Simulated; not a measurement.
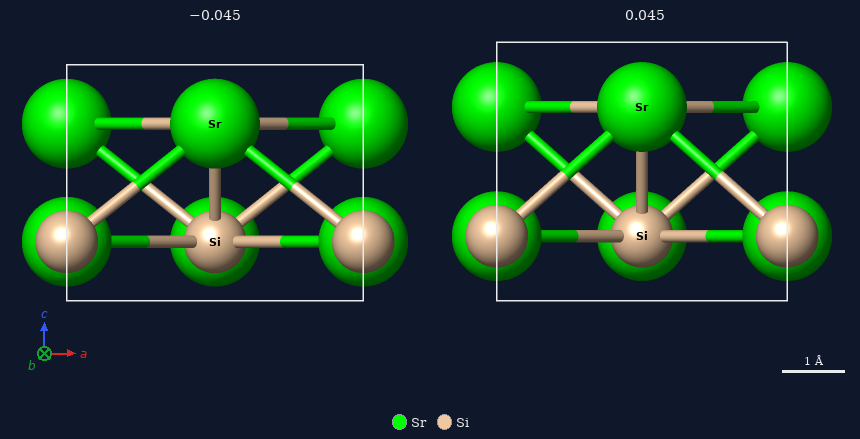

Crystalline SrSi (set up in Cmcm), under uniaxial strain along c (a, b and atoms relaxed), with energies (extrapolated to zero smearing) counted from the relaxed crystal, which is the row at zero. The picture shows the first and the last member. A ball-and-stick model of the cell of the calculation, seen along the b axis.

Computed with an electronic-structure code: DFT PBEsol, scalar-relativistic, plane waves, PAW. (plane-wave cutoff 420 eV; k-point mesh 8 × 4 × 10; occupations gaussian; smearing width 0.1 eV; no spin polarisation; force threshold 0.008 eV/Å)

```
strain  energy (meV/atom)  a (Å)   b (Å)  c (Å)
−0.045              17.80  4.801  11.355  3.822
 −0.03               7.74  4.784  11.318  3.882
−0.015               2.00  4.767  11.281  3.942
   0.0               0.00  4.747  11.253  4.002
 0.015               1.50  4.734  11.213  4.062
  0.03                  ?      ?       ?      ?
 0.045              13.37  4.703  11.145  4.182
```

Fill in the missing row.

Answer. A parabola through three neighbouring rows (0.0, 0.015, 0.045) gives, with Lagrange weights, (−0.3333)(0.00) + (1.0000)(1.50) + (0.3333)(13.37) = 5.96 meV/atom. The calculation gives 6.14 meV/atom (a = 4.718 Å, b = 11.179 Å, c = 4.122 Å). The estimate is 0.18 meV/atom too low. From the first member to the last: Si–Si 2.410 → 2.524 Å, Si–Sr 3.347 → 3.256 Å, Si–Sr 3.188 → 3.256 Å.

The whole series:

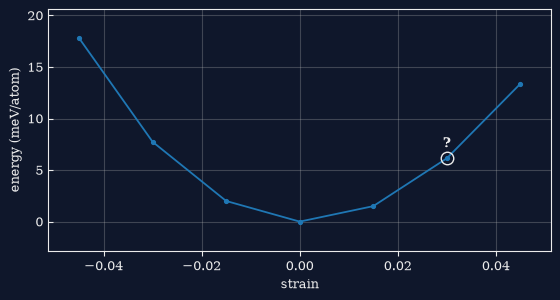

Whether another phase lies lower wasn't checked.

Wall time of the runs with 8 atoms in the input, where recorded: PBEsol single point, 42 s; PBEsol cell relaxation (6 runs), 2.9 to 3.3 min each. They ran on one thread of Arm Neoverse V1. Launch command: `dft run input.yaml --threads 1 --pin off --max-ram 2560MiB --backend cpu --events-out ev --progress --plain --runs-dir out`. Each time covers all that its run computed. The hosts were shared with other jobs. The program was a development build.
